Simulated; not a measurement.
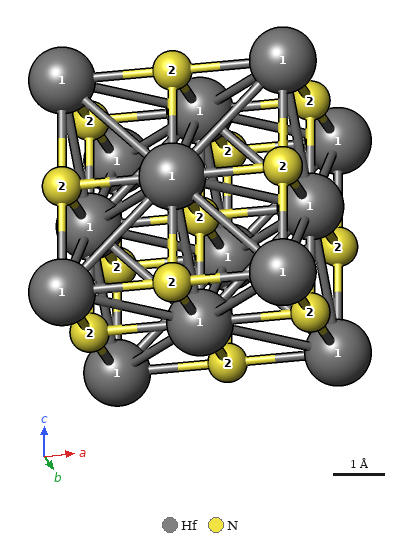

The structure as given in the input (ball-and-stick view of the cell 4 times as large as that of the calculation, set on its symmetry axes, seen at an oblique angle; atoms are numbered from 1 in the order of the input). An atom can appear more than once, as a periodic image.

**HfN: geometry relaxation**

System: HfN (Fm-3m, 2 atoms in the cell).
Method: DFT PBEsol, scalar-relativistic, plane waves, PAW, no spin polarisation.

The structure derives from a Materials Project entry. Figures and captions count atoms from 1; the log counts them from 0 in places.

The program's output
```
Engine: dft, aarch64-unknown-linux-gnu
Pseudopotentials: kind: paw
Pseudopotential: Hf, paw, valence charge 26, recommended cutoff 420 eV (normal), Hf.paw
Pseudopotential: N, paw, valence charge 5, recommended cutoff 420 eV (normal), N.paw
Functional definition: PBEsol
  exchange = pbesol_x
  correlation = pbesol_c
Crystal: 2 atoms, lattice volume = 22.960 Å³
Basis set: ecut = 420 eV, 459 PW (Γ), exchange–correlation on 48×48×48 points (8 copies of the dense FFT grid, shifted against one another)
Bands: 20, of which v1, the nominal top of the filled ones, is band 16 counted from 1 (15 counted from 0)
Symmetry: 48 space group operations
Space group: Fm-3m (ITA 225), of the structure as read, at distance tolerance 2.8e-5 Å
k-points: 145 of 4096
Non-local potential: Hf, projectors of the file, l = 0: 3, l = 1: 2, l = 2: 2, l = 3: 3
Non-local potential: N, projectors of the file, l = 0: 2, l = 1: 2, l = 2: 1
PAW form: soft (Blöchl's): semilocal exchange-correlation on the pseudo side does not see the compensation charge
PAW frozen core: Hf, regenerated for the run's functional, and the local potential with it (the file was generated under x = pbe(κ = 0.804, μ = 0.2195149727645171), c = pbe(β = 0.06672455060314922))
PAW frozen core: N, regenerated for the run's functional, and the local potential with it (the file was generated under x = pbe(κ = 0.804, μ = 0.2195149727645171), c = pbe(β = 0.06672455060314922))
PAW one-centre angular grid: Hf, 590 points (default); XC on 64 Gauss nodes
PAW one-centre angular grid: N, 110 points (default); XC on 64 Gauss nodes
Initial density: superposition of atomic densities (neutral atoms: chi_scale 0, normalization atom), corrected by the library's trained network
Initial wavefunctions: pseudopotential atomic-orbital guess
Functional: x = pbesol(κ = 0.804, μ = 0.12345679012345678), c = pbesol(β = 0.046)
SCF iter   1: F=—  HF=-15980.254326 eV  |F-HF|=—  |Δ(HF+E_count)|=         —  Δρ=8.40e-3  dr2=1.42e-2  ethr=1.77e-3  ⟨swp⟩=4.9  Hψ=12111  notcnv=0
preconditioner: auto → Kerker (q_TF=auto, 2.868 Å⁻¹)  [metal: Δε(μ)=0.004 eV  Ē_g=18.978 eV  σ=0.100 eV  W_gap=0.02  n_scr=14 (ndim 8)  ℏωp=41.7 eV  f_vac=0.000  D(μ)=0.63/eV (n_scr^D=0)]
SCF iter   2: F=—  HF=-15980.250476 eV  |F-HF|=—  |Δ(HF+E_count)|=   3.85e-3  Δρ=2.37e-3  dr2=9.44e-4  ethr=4.58e-5  ⟨swp⟩=1.7  Hψ=4365  notcnv=0
SCF iter   3: F=—  HF=-15980.250260 eV  |F-HF|=—  |Δ(HF+E_count)|=   2.16e-4  Δρ=8.79e-4  dr2=1.20e-4  ethr=3.04e-6  ⟨swp⟩=2.0  Hψ=3351  notcnv=0
SCF iter   4: F=—  HF=-15980.250245 eV  |F-HF|=—  |Δ(HF+E_count)|=   1.54e-5  Δρ=3.27e-4  dr2=1.59e-5  ethr=3.88e-7  ⟨swp⟩=2.0  Hψ=5115  notcnv=0
SCF iter   5: F=—  HF=-15980.250218 eV  |F-HF|=—  |Δ(HF+E_count)|=   2.75e-5  Δρ=9.38e-5  dr2=1.32e-6  ethr=5.11e-8  ⟨swp⟩=2.3  Hψ=5117  notcnv=0
SCF iter   6: F=—  HF=-15980.250219 eV  |F-HF|=—  |Δ(HF+E_count)|=   1.54e-6  Δρ=1.89e-5  dr2=5.35e-8  ethr=3.23e-10  ⟨swp⟩=8.1  Hψ=21531  notcnv=0
SCF iter   7: F=-15980.250219 eV  HF=-15980.250219 eV  |F-HF|=1.21e-8  |Δ(HF+E_count)|=   9.02e-8  Δρ=4.81e-6  dr2=3.83e-9  ethr=1.73e-10  ⟨swp⟩=9.0  Hψ=18984  notcnv=0
SCF 1 converged in 7 iterations: F = -15980.250219 eV  dr2 = 3.83e-9
  greatest PAW one-centre occupation: 0.998 electrons in one spin orbital (limit 2), on the Hf atom at site 0 (counted from 0), in its partial waves of l = 3
relax step   1: F+E_penalty+E_count = -15980.25021899 eV  Δ(F+E_penalty+E_count) = +0.000e0 eV  max|allowed force component| = 9.072e-30 eV/Å  Δτ_max = 0.0000 Å  P = -1.897 GPa  Ω = 22.960 Å³  (7 SCF iters, dr2 threshold 1.00e-7 eV, accepted)
Crystal: 2 atoms, lattice volume = 22.727 Å³
Initial density: handed on by an earlier stage of this run
Initial wavefunctions: those handed on with the density
iter 1 solved again at ethr=1.45e-6 eV; its pass at ethr=3.10e-3 eV (dr2=4.50e-4 eV) is discarded
SCF iter   1: F=—  HF=-15980.251735 eV  |F-HF|=—  |Δ(HF+E_count)|=         —  Δρ=1.39e-3  dr2=4.31e-4  ethr=1.45e-6  ⟨swp⟩=2.2  Hψ=14203  notcnv=0
preconditioner: auto → Kerker (q_TF=auto, 2.873 Å⁻¹)  [metal: Δε(μ)=0.012 eV  Ē_g=19.054 eV  σ=0.100 eV  W_gap=0.07  n_scr=14 (ndim 8)  ℏωp=41.9 eV  f_vac=0.000  D(μ)=0.61/eV (n_scr^D=0)]
SCF iter   2: F=—  HF=-15980.251642 eV  |F-HF|=—  |Δ(HF+E_count)|=   9.33e-5  Δρ=3.24e-4  dr2=2.29e-5  ethr=1.39e-6  ⟨swp⟩=2.0  Hψ=3876  notcnv=0
SCF iter   3: F=—  HF=-15980.251637 eV  |F-HF|=—  |Δ(HF+E_count)|=   4.84e-6  Δρ=1.62e-4  dr2=5.19e-6  ethr=7.38e-8  ⟨swp⟩=2.0  Hψ=4772  notcnv=0
SCF iter   4: F=—  HF=-15980.251637 eV  |F-HF|=—  |Δ(HF+E_count)|=   2.82e-7  Δρ=1.01e-4  dr2=2.41e-6  ethr=1.67e-8  ⟨swp⟩=2.0  Hψ=4640  notcnv=0
SCF iter   5: F=-15980.251636 eV  HF=-15980.251636 eV  |F-HF|=4.43e-8  |Δ(HF+E_count)|=   1.16e-6  Δρ=1.75e-5  dr2=7.06e-8  ethr=6.45e-10  ⟨swp⟩=6.9  Hψ=20520  notcnv=0
SCF 2 converged in 5 iterations: F = -15980.251636 eV  dr2 = 7.06e-8
relax step   2: F+E_penalty+E_count = -15980.25163612 eV  Δ(F+E_penalty+E_count) = -1.417e-3 eV  max|allowed force component| = 4.076e-30 eV/Å  Δτ_max = 0.0000 Å  P = +1.021 GPa  Ω = 22.727 Å³  energy of the carried Pulay correction = +7.618e-4 eV  (5 SCF iters, dr2 threshold 2.00e-7 eV, accepted)
Crystal: 2 atoms, lattice volume = 22.808 Å³
iter 1 solved again at ethr=1.79e-7 eV; its pass at ethr=3.10e-3 eV (dr2=5.56e-5 eV) is discarded
SCF iter   1: F=—  HF=-15980.251638 eV  |F-HF|=—  |Δ(HF+E_count)|=         —  Δρ=4.87e-4  dr2=5.31e-5  ethr=1.79e-7  ⟨swp⟩=2.0  Hψ=13990  notcnv=0
preconditioner: auto → Kerker (q_TF=auto, 2.871 Å⁻¹)  [metal: Δε(μ)=0.010 eV  Ē_g=19.045 eV  σ=0.100 eV  W_gap=0.06  n_scr=14 (ndim 8)  ℏωp=41.9 eV  f_vac=0.000  D(μ)=0.62/eV (n_scr^D=0)]
SCF iter   2: F=—  HF=-15980.251625 eV  |F-HF|=—  |Δ(HF+E_count)|=   1.32e-5  Δρ=1.06e-4  dr2=2.44e-6  ethr=1.71e-7  ⟨swp⟩=2.0  Hψ=3861  notcnv=0
SCF iter   3: F=—  HF=-15980.251626 eV  |F-HF|=—  |Δ(HF+E_count)|=   3.03e-7  Δρ=5.33e-5  dr2=5.59e-7  ethr=6.45e-10  ⟨swp⟩=10.7  Hψ=26694  notcnv=0
SCF iter   4: F=—  HF=-15980.251626 eV  |F-HF|=—  |Δ(HF+E_count)|=   1.52e-7  Δρ=3.69e-5  dr2=3.05e-7  ethr=6.45e-10  ⟨swp⟩=9.4  Hψ=23138  notcnv=0
SCF iter   5: F=-15980.251626 eV  HF=-15980.251626 eV  |F-HF|=7.31e-9  |Δ(HF+E_count)|=   1.44e-7  Δρ=6.25e-6  dr2=1.00e-8  ethr=6.45e-10  ⟨swp⟩=8.5  Hψ=18439  notcnv=0
SCF 3 converged in 5 iterations: F = -15980.251626 eV  dr2 = 1.00e-8
relax step   3: F+E_penalty+E_count = -15980.25162554 eV  Δ(F+E_penalty+E_count) = +1.059e-5 eV  max|allowed force component| = 5.851e-30 eV/Å  Δτ_max = 0.0000 Å  P = -0.009 GPa  Ω = 22.808 Å³  energy of the carried Pulay correction = +4.962e-4 eV  (5 SCF iters, dr2 threshold 2.00e-7 eV, accepted)
Initial wavefunctions: pseudopotential atomic-orbital guess (no wavefunctions were taken with the density)
iter 1 solved again at ethr=8.22e-9 eV; its pass at ethr=3.10e-3 eV (dr2=2.55e-6 eV) is discarded
SCF iter   1: F=—  HF=-15980.251153 eV  |F-HF|=—  |Δ(HF+E_count)|=         —  Δρ=3.66e-5  dr2=5.97e-8  ethr=8.22e-9  ⟨swp⟩=3.7  Hψ=21474  notcnv=0
preconditioner: auto → Kerker (q_TF=auto, 2.871 Å⁻¹)  [metal: Δε(μ)=0.011 eV  Ē_g=19.042 eV  σ=0.100 eV  W_gap=0.06  n_scr=14 (ndim 8)  ℏωp=41.9 eV  f_vac=0.000  D(μ)=0.61/eV (n_scr^D=0)]
SCF iter   2: F=—  HF=-15980.251152 eV  |F-HF|=—  |Δ(HF+E_count)|=   1.72e-6  Δρ=1.94e-5  dr2=2.22e-8  ethr=1.93e-10  ⟨swp⟩=2.0  Hψ=4708  notcnv=0
SCF iter   3: F=—  HF=-15980.251152 eV  |F-HF|=—  |Δ(HF+E_count)|=   8.79e-9  Δρ=1.01e-5  dr2=4.74e-9  ethr=7.15e-11  ⟨swp⟩=2.0  Hψ=5045  notcnv=0
SCF iter   4: F=—  HF=-15980.251152 eV  |F-HF|=—  |Δ(HF+E_count)|=   4.85e-9  Δρ=1.53e-6  dr2=2.60e-10  ethr=1.53e-11  ⟨swp⟩=2.0  Hψ=5160  notcnv=0
SCF iter   5: F=—  HF=-15980.251152 eV  |F-HF|=—  |Δ(HF+E_count)|=  1.82e-11  Δρ=8.12e-7  dr2=7.17e-11  ethr=1.00e-12  ⟨swp⟩=2.0  Hψ=5155  notcnv=0
SCF iter   6: F=-15980.251152 eV  HF=-15980.251152 eV  |F-HF|=3.64e-12  |Δ(HF+E_count)|=  2.36e-11  Δρ=1.26e-7  dr2=1.98e-12  ethr=1.00e-12  ⟨swp⟩=5.8  Hψ=13371  notcnv=0
SCF 4 converged in 6 iterations: F = -15980.251152 eV  dr2 = 1.98e-12
relax step   4: F+E_penalty+E_count = -15980.25115162 eV  Δ(F+E_penalty+E_count) = +4.739e-4 eV  max|allowed force component| = 4.602e-30 eV/Å  Δτ_max = 0.0000 Å  P = -0.036 GPa  Ω = 22.808 Å³  stress off target by 3.64e-2 GPa  SCF on the basis re-selected at this cell (its energy is not comparable with the rows above)  (6 SCF iters)
```

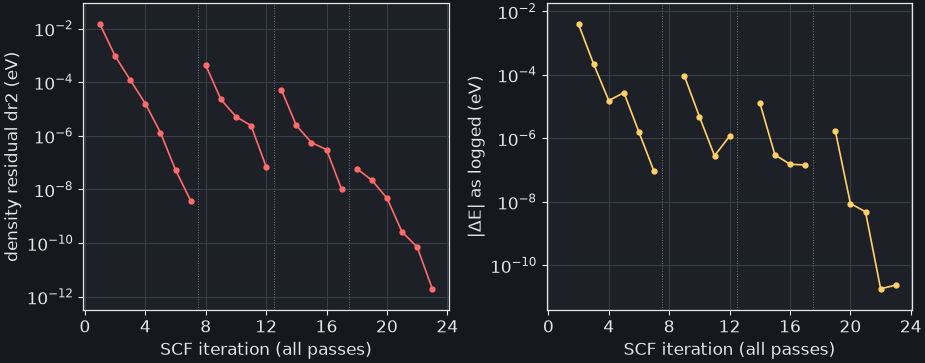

Convergence of the self-consistent field: density residual dr2 and size of the energy change against the SCF iteration. The dotted lines part the SCF passes of the relaxation: geometry steps, rejected trials and re-solves on a re-selected basis. The passes take 7, 5, 5 and 6 iterations.

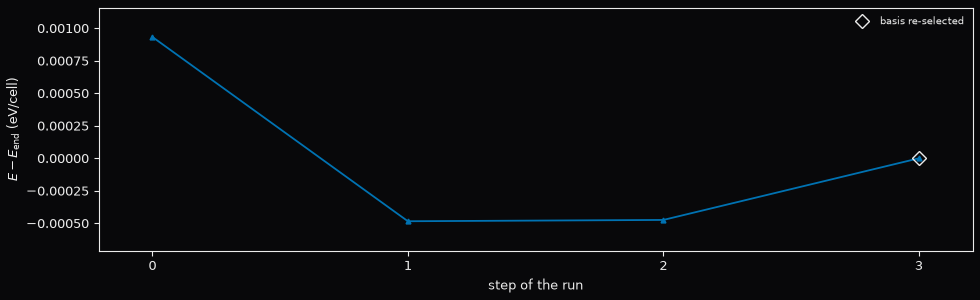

Progress of the relaxation, step by step (the first geometry is step 0 here and step 1 in the log). After 2 geometry steps the energy has fallen by 1.4 meV per cell of the calculation. All forces vanish by symmetry, so only the cell relaxes. Pressure: −1.90 GPa at the start and −0.04 GPa at the end. No atom moves by more than 0.005 Å relative to the cell. A last SCF at the same geometry on a re-selected plane-wave basis shifts the energy by +0.5 meV per cell of the calculation.

```
basis re-selected at this cell: Δ(F+E_penalty+E_count) = +4.739e-4 eV, ΔP = -0.027 GPa vs the last step (what re-selecting the basis moved, of the pressure what is left beyond the Pulay correction that the steps carried, after the strain that the cell walked since its last selection, with what the two solves' SCF thresholds leave and, on support functions, any second-order correction that the steps lacked; it is no measure of the basis error at this ecutwfc). This SCF's stress stands 3.64e-2 GPa from its target on what of the cell is left free (relax.cell.stress_tol is 5.00e-2 GPa) and its largest allowed force component is 4.60e-30 eV/Å (relax.f_tol is 5.00e-3 eV/Å): within both
SCF converged after 6 iterations
Free energy (F): -15980.251152 eV
Harris-Foulkes:  -15980.251152 eV  (|F-HF|=3.64e-12)
Internal energy: -15980.248079 eV  (E = F + TS)
E sigma→0 (E₀):  -15980.249615 eV
Entropy (-TS):   -0.003072 eV (-1.536 meV/atom)
Fermi energy:    23.965173 eV
--- Per-component energies (eV) ---
  E_band       = 186.795974
  E_kinetic    = 557.393805
  E_local      = -4694.030866  (includes V_loc(G=0)·N_el)
  E_nonlocal   = -1192.586008
  E_hartree    = 2229.862968
  E_xc         = -359.054695
  E_vxc        = -344.581032  (∫ρ·V_xc dr)
  E_paw        = -6929.697751  (= ΣΔE_a)
  E_vpaw       = 1400.874017  (= ΣTr[D̂ρ^β])
  E_aug_tail   = 0.000093  (compensation charges beyond the density's cutoff)
  E_ewald      = -5593.414816
  E_core_change = 1.279190  (= ΣΔE_core)
  E_smearing   = -0.003072  (= −TS)
  E_closure    = -0.000000  (closes the sum)
  Σ components = -15980.251152   (vs F -15980.251152, Δ=0.00e0)
--- Forces (eV/Å), atoms counted from 1 ---
  atom   1  Hf    -0.00000000     0.00000000     0.00000000
  atom   2  N      0.00000000    -0.00000000     0.00000000
  max |Σ_I F_I| component: 6.57e-30 eV/Å
--- Stress (GPa, compression-positive) ---
       -0.036438      -0.000000      -0.000000
       -0.000000      -0.036438      -0.000000
       -0.000000      -0.000000      -0.036438
  P = ⅓ Tr σ = -0.0364 GPa (-0.364 kbar)
--- Band table (eV; the first three rows and the last of 145) ---
  k-point 0: bands = ["-38.6652", "-7.0670", "-7.0670", "-7.0670", "6.4494", "11.3871", "11.3871", "11.3871", "11.4234", "11.5273", "11.5273", "11.5273", "21.0585", "21.0585", "21.0585", "23.5656", "23.5656", "23.5656", "25.8425", "25.9145"]
  k-point 1: bands = ["-38.6627", "-7.1096", "-7.0705", "-7.0705", "6.5413", "11.3879", "11.3906", "11.3906", "11.4254", "11.5243", "11.5243", "11.5274", "20.6379", "20.8060", "20.8060", "23.6945", "23.7067", "23.7067", "26.1348", "26.2311"]
  k-point 2: bands = ["-38.6557", "-7.2288", "-7.0803", "-7.0803", "6.8045", "11.3912", "11.4007", "11.4007", "11.4315", "11.5161", "11.5161", "11.5278", "19.7052", "20.2263", "20.2263", "23.9114", "24.0726", "24.0726", "26.8771", "27.0482"]
  k-point 144: bands = ["-38.5785", "-7.6518", "-7.6518", "-7.4317", "8.1516", "11.4407", "11.4543", "11.4543", "11.4783", "11.4783", "11.5050", "11.5463", "17.7933", "18.4714", "18.4714", "25.1115", "25.1115", "29.5890", "29.6109", "30.1919"]
--- Relaxed structure (3 steps of the walk, 3 accepted, 1 SCFs on fresh bases) ---
  F+E_penalty+E_count = -15980.25115162 eV   max|allowed force component| = 4.602e-30 eV/Å   (the final SCF, on the basis selected at the relaxed cell)
  cell:  # Å, volume = 22.8076 Å³
    - [-5.96118720254777e-35, 2.2508679143793766, 2.2508679143793766]
    - [2.2508679143793766, -9.782716227219462e-35, 2.2508679143793766]
    - [2.2508679143793766, 2.2508679143793766, -8.916901057567282e-35]
  atoms:
    - { symbol: Hf, position: [-3.1126130176535116e-36, 2.8902835163925283e-36, 2.8902835163916182e-36] }
    - { symbol: N, position: [0.5, 0.5, 0.5] }
```

Trajectory as extended XYZ (Å, eV, eV/Å), 4 frames, from step=1 to step=4
```
2
Lattice="0.0000 2.2559 2.2559 2.2559 0.0000 2.2559 2.2559 2.2559 0.0000" Properties=species:S:1:pos:R:3:forces:R:3 step=1 energy=-15980.25022 pressure_GPa=-1.90
Hf    0.0000    0.0000    0.0000    0.0000   0.0000   0.0000
N     2.2559    2.2559    2.2559    0.0000   0.0000   0.0000
2
Lattice="0.0000 2.2482 2.2482 2.2482 0.0000 2.2482 2.2482 2.2482 0.0000" Properties=species:S:1:pos:R:3:forces:R:3 step=2 energy=-15980.25164 pressure_GPa=1.02
Hf    0.0000    0.0000    0.0000    0.0000   0.0000   0.0000
N     2.2482    2.2482    2.2482    0.0000   0.0000   0.0000
2
Lattice="0.0000 2.2509 2.2509 2.2509 0.0000 2.2509 2.2509 2.2509 0.0000" Properties=species:S:1:pos:R:3:forces:R:3 step=3 energy=-15980.25163 pressure_GPa=-0.01
Hf    0.0000    0.0000    0.0000    0.0000   0.0000   0.0000
N     2.2509    2.2509    2.2509    0.0000   0.0000   0.0000
2
Lattice="0.0000 2.2509 2.2509 2.2509 0.0000 2.2509 2.2509 2.2509 0.0000" Properties=species:S:1:pos:R:3:forces:R:3 step=4 energy=-15980.25115 pressure_GPa=-0.04
Hf    0.0000    0.0000    0.0000    0.0000   0.0000   0.0000
N     2.2509    2.2509    2.2509    0.0000   0.0000   0.0000
```

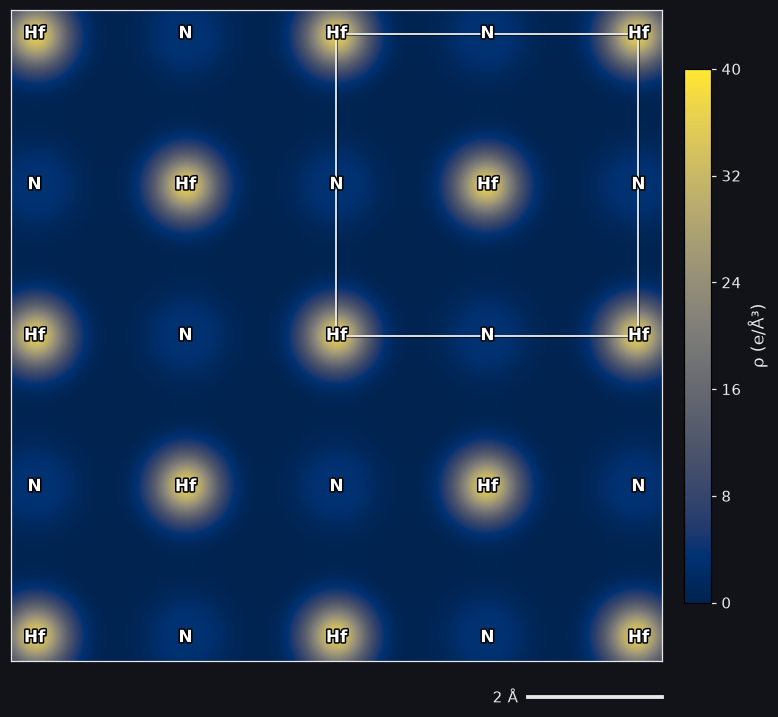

Valence charge density (pseudo) on the (001) plane of the conventional cell. Atoms in the plane: Hf and N. Hf–N (2.25 Å): ρ is about 0.53 e/Å³ halfway. Hf–Hf (3.18 Å): ρ at the midpoint is about 0.19 e/Å³. Away from the nuclei the density in this plane falls to 0.19 e/Å³ at its lowest. In a PAW calculation such maps are meaningful between the atoms, not at the nuclei.

This output came from the following input.

Input
```yaml
crystal:
  lattice:
    - [0.0, 2.2558601243, 2.2558601243]
    - [2.2558601243, 0.0, 2.2558601243]
    - [2.2558601243, 2.2558601243, 0.0]
  atoms:
    - { symbol: Hf, position: [0.0, 0.0, 0.0] }
    - { symbol: "N", position: [0.5, 0.5, 0.5] }
basis:
  ecutwfc: 420
kpoints:
  mp_grid: { grid: [16, 16, 16] }
hamiltonian:
  xc: pbesol
scf:
  occupations: { method: gaussian, width: 0.1 }
output:
  forces: true
  stress: true
  eigenvalues: true
  write_density: true
  write_potential: true
  elf: true
  volumetric_format: npy
relax:
  adjacent_minimum: "off"
  f_tol: 0.005
  max_steps: 80
  cell: { stress_tol: 0.05 }
```

Launched with:
```bash
dft run input.yaml --threads 1 --pin off --max-ram 2560MiB --backend cpu --events-out ev --progress --plain --runs-dir out
```

Summary

| quantity | value |
| --- | --- |
| outcome | converged |
| space group (tolerance 0.01 Å) | Fm-3m (225) |
| electrons treated | 31 |
| free energy | −15980.2512 eV |
| Fermi energy | 23.965 eV |
| gap on the k-point mesh | none (metallic) |
| pressure | −0.04 GPa |
| final volume | 22.81 Å³ |
| largest force (length of the vector) at the end | under 0.001 eV/Å |
| final cell | a = 3.183 Å, b = 3.183 Å, c = 3.183 Å, α = 60.00°, β = 60.00°, γ = 60.00° |
| hardware | 1 thread of Arm Neoverse N1, 24 GiB of memory available, shared host |
| wall time | 33 s |
| peak memory | 0.36 GiB |

Spin–orbit coupling is left out, which matters for Hf. The cell holds an odd number of electrons but the run has no spin polarisation.
